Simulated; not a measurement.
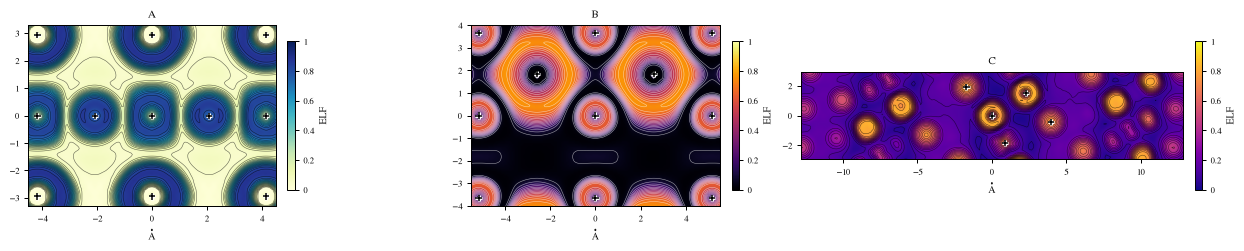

The electron localisation function of 3 systems, each on a plane through atoms (crosses mark nuclei in the plane).

The calculation used DFT PBEsol, scalar-relativistic, plane waves, PAW.

System 1: Na2Te, the (001) plane of the conventional cell. Space group Imm2; changed on purpose from its base cell (all Na atoms moved +0.113 Å, as atom 1 along Cartesian [1 1 0]).

```
Na Te
1.0
     3.65700   -3.65700    0.00000
     0.00000    0.00000   -7.31400
     3.65700    3.65700    0.00000
Na Te
4 2
Direct
  0.00000 0.75000 0.52175
  0.50000 0.25000 0.02175
  0.50000 0.75000 0.02175
  0.00000 0.25000 0.52175
  0.50000 0.50000 0.50000
  0.00000 0.00000 0.00000
```

System 2: BaHfO3, the (011) plane of the conventional cell. Space group P4mm; a structure from a database of computed crystals, not necessarily the ambient phase.

```
Ba Hf O
1.0
     4.16957    0.00000    0.00000
     0.00000    4.16957    0.00000
     0.00000    0.00000    4.17038
Ba Hf O
1 1 3
Direct
  0.50000 0.50000 0.99642
  0.00000 0.00000 0.49788
  0.00000 0.50000 0.49889
  0.50000 0.00000 0.49889
  0.00000 0.00000 0.99794
```

System 3: NiAg2O2, the (111) plane of the conventional cell. Space group R-3m; not relaxed (largest force 1.2 eV/Å); computed pressure about −16 GPa in this cell; computed without spin polarisation.

```cif
data_structure
_symmetry_space_group_name_H-M 'P 1'
_symmetry_Int_Tables_number 1
_cell_length_a 3.0135
_cell_length_b 3.0135
_cell_length_c 24.8067
_cell_angle_alpha 90.000
_cell_angle_beta 90.000
_cell_angle_gamma 120.000
_cell_volume 195.10
loop_
_atom_site_label
_atom_site_type_symbol
_atom_site_fract_x
_atom_site_fract_y
_atom_site_fract_z
_atom_site_occupancy
Ni1 Ni 0.00000 0.00000 0.00000 1
Ni2 Ni 0.66667 0.33333 0.33333 1
Ni3 Ni 0.33333 0.66667 0.66667 1
Ag1 Ag 0.00000 0.00000 0.21395 1
Ag2 Ag 0.66667 0.33333 0.54728 1
Ag3 Ag 0.33333 0.66667 0.88062 1
Ag4 Ag 0.66667 0.33333 0.11938 1
Ag5 Ag 0.33333 0.66667 0.45272 1
Ag6 Ag 0.00000 0.00000 0.78605 1
O1 O 0.33333 0.66667 0.04256 1
O2 O 0.00000 0.00000 0.37589 1
O3 O 0.66667 0.33333 0.70922 1
O4 O 0.33333 0.66667 0.29078 1
O5 O 0.00000 0.00000 0.62411 1
O6 O 0.66667 0.33333 0.95744 1
```

Match each panel to its system.

Panel A is system 2, BaHfO3: the plane holds Ba, Hf and O. Hf–O (2.08 Å): the ELF peaks at about 0.85 in the valence shell of O, 0.6 Å from its nucleus, and drops to about 0.15 between the two atoms (no localised pair shows between them). Panel B is system 1, Na2Te: the plane holds Na and Te. Na–Te (3.17 Å): the ELF peaks at about 0.75 in the valence shell of Te, 1.4 Å from its nucleus, and is about 0.70 at the midpoint. Panel C is system 3, NiAg2O2: the plane holds Ni, Ag and O. Ni–O (2.04 Å): the ELF peaks at about 0.85 in the valence shell of O, 0.6 Å from its nucleus, and is about 0.25 at the midpoint: no shared electron pair shows on this line.

Time and hardware: 3 timed runs behind this (PBEsol single point; inputs of 3 to 5 atoms) took 8.1 to 65 s of wall time each, on one thread of Intel Xeon Platinum 8375C (Ice Lake). Launch command of the longest: `dft run input.yaml --threads 1 --pin off --max-ram 2560MiB --backend cpu --events-out ev --progress --plain --runs-dir out`. The hosts were shared, and the program was a development build.
